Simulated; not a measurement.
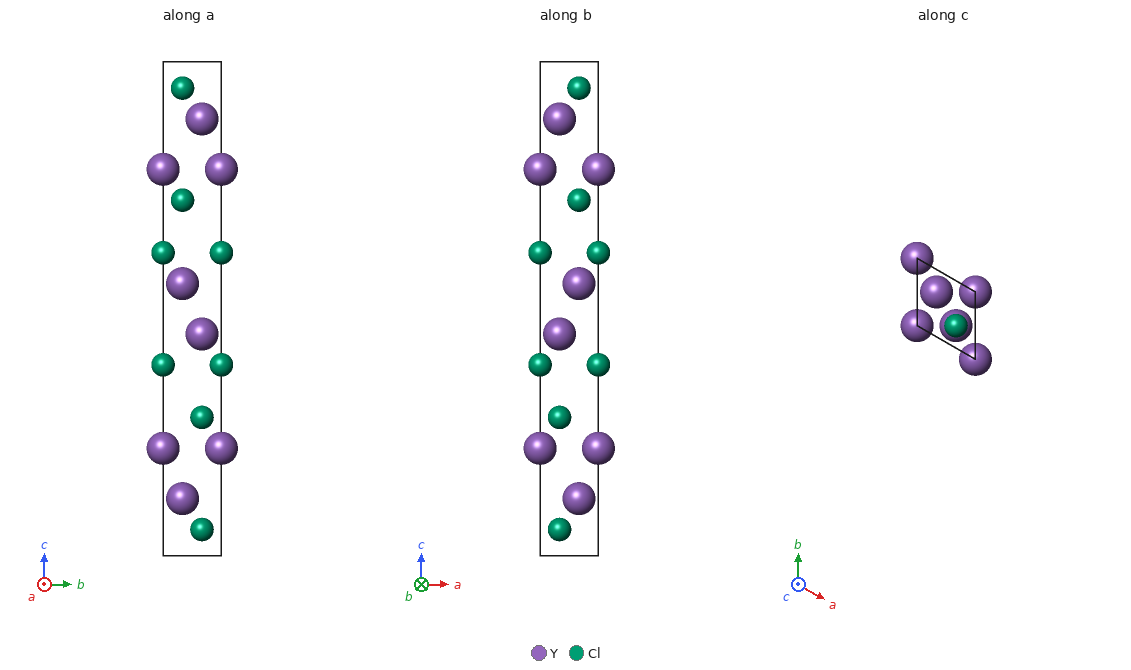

This spheres-only model is shown along the a axis, along the b axis and along the c axis. One conventional unit cell is framed, with atoms on its boundary repeated.

Edges and angles: a = 3.752 Å, b = 3.752 Å, c = 27.525 Å, α = 90.00°, β = 90.00°, γ = 120.00°.

The composition is YCl.

Q: What lattice type does the structure have?

A: Rhombohedral (trigonal R) lattice; the crystal system is trigonal.

Q: State the space group and its number.

A: R-3m (No. 166), with Y on 6c and Cl on 6c.

The structure comes from a structure as deposited in the Crystallography Open Database. The atoms were relaxed in a fixed cell with DFT PBE+D3(BJ), scalar-relativistic, plane waves, PAW.

Run time: the PBE+D3(BJ) relaxation behind this (4 atoms in its input) took 2 min on one thread of Arm Neoverse V1, with a peak memory of 0.62 GiB. The host was shared, so the time is rough. The program was a development build.
